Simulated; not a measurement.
```
CELL_PARAMETERS angstrom
4.21421 0.00000 0.00000
0.00000 4.21421 0.00000
0.00000 0.00000 4.21421
ATOMIC_POSITIONS crystal
Mg 0.50000 0.00000 0.50000
Mg 0.50000 0.50000 0.00000
Mg 0.00000 0.50000 0.50000
Mg 0.00000 0.00000 0.00000
O 0.00000 0.00000 0.50000
O 0.00000 0.50000 0.00000
O 0.50000 0.50000 0.50000
O 0.50000 0.00000 0.00000
```

Space group Fm-3m.

Theory: DFT PBEsol, scalar-relativistic, plane waves, PAW.

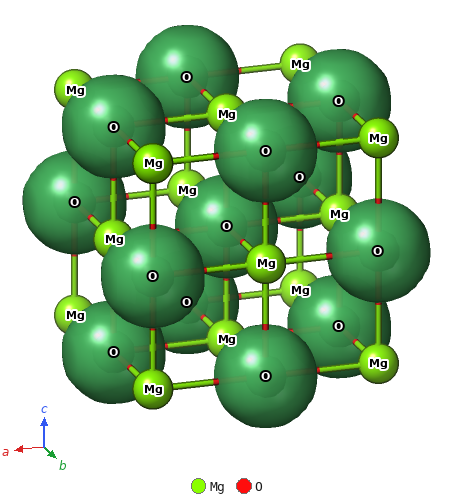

MgO. Isosurface of the ELF at 0.7 (green), seen at an oblique angle. Core shells and regions of very low density are left out. Sticks mark near contacts.

In a PAW calculation such maps are meaningful between the atoms, not at the nuclei.

What do the ELF domains correspond to?

Answer. The ELF exceeds this value in four regions wrapped around O (the valence shell of each), counted in one cell of 8 atoms. Regions shared between cells count once. Profiles from the grid: Mg–O (2.11 Å): the ELF peaks at about 0.85 in the valence shell of O, 0.7 Å from its nucleus, and is about 0.35 at the midpoint; a closed-shell, largely ionic contact.

Does the calculation make it a metal, or give it a gap?

Answer. It is gapped, with a Kohn–Sham gap of 4.6 eV on the k-point mesh, an upper bound to the gap of this method.

Timing: the PBEsol single point behind this (4 atoms in its input) needed 1.7 s on 2 threads of Arm Neoverse V1, with a peak memory of 0.31 GiB. Launch command: `dft run input.yaml --threads 2 --pin off --max-ram 5120MiB --backend cpu --events-out ev --progress --plain --runs-dir out`. The host was shared with other jobs. The program was a development build.
